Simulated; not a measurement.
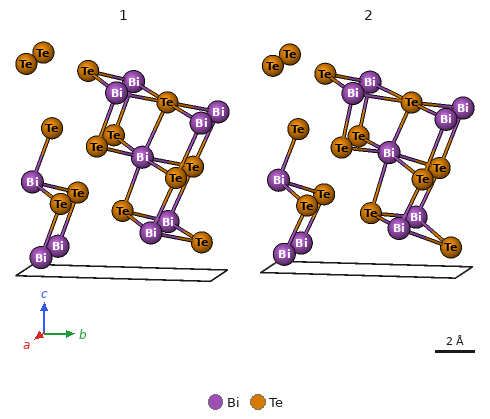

Two geometries of a slab of composition Bi₂Te₃ (cut from the R-3m phase), drawn at one scale. One is the start of a relaxation, the other its converged end. Style: ball-and-stick. Shown: the cell of the calculation, outlined in the plane, without the vacuum, slightly off an axis.

Method: DFT PBEsol, scalar-relativistic, plane waves, PAW. Settings: plane-wave cutoff 420 eV; k-point mesh 8 × 4 × 1; occupations gaussian; smearing width 0.05 eV; no spin polarisation; dipole correction; atoms relaxed in a fixed cell; force threshold 0.02 eV/Å; at most 60 steps.

### Which of the two is the end point?

Structure 2 is the relaxed one. Case: (0 1 2) slab, atoms relaxed. The slab is the (0 1 2) face of Bi2Te3. The largest move relative to the layer's centre is that of a Bi atom, 0.47 Å within the plane. By element the largest moves are Bi 0.47 Å, Te 0.45 Å. The cell doesn't change. Among the contacts that change: Te–Te 3.648 → 3.282 Å, Te–Te 3.648 → 3.308 Å, Bi–Te 3.061 → 3.379 Å, Bi–Te 3.235 → 2.923 Å. Among the angles between lasting bonds that change: Bi–Te–Bi 180.0° → 163.9°, Bi–Te–Bi 94.8° → 83.6°, Te–Bi–Te 85.2° → 96.1°. The energy falls by 1.162 eV per cell of the calculation in 6 accepted moves (8 points after the start). Largest force component: 1.2 eV/Å at the start, 0.007 eV/Å at the end. The line search rejected the trial steps at points 4, 7 of the run, counted from 0.

The PBEsol relaxation behind this (15 atoms in its input) took 15 min of wall time on 2 threads of Intel Xeon Platinum 8488C (Sapphire Rapids), with a peak memory of 3 GiB. The command was `dft run input.yaml --threads 2 --pin off --max-ram 5120MiB --backend cpu --events-out ev --progress --plain --runs-dir out`. The host was shared, and the program was a development build.
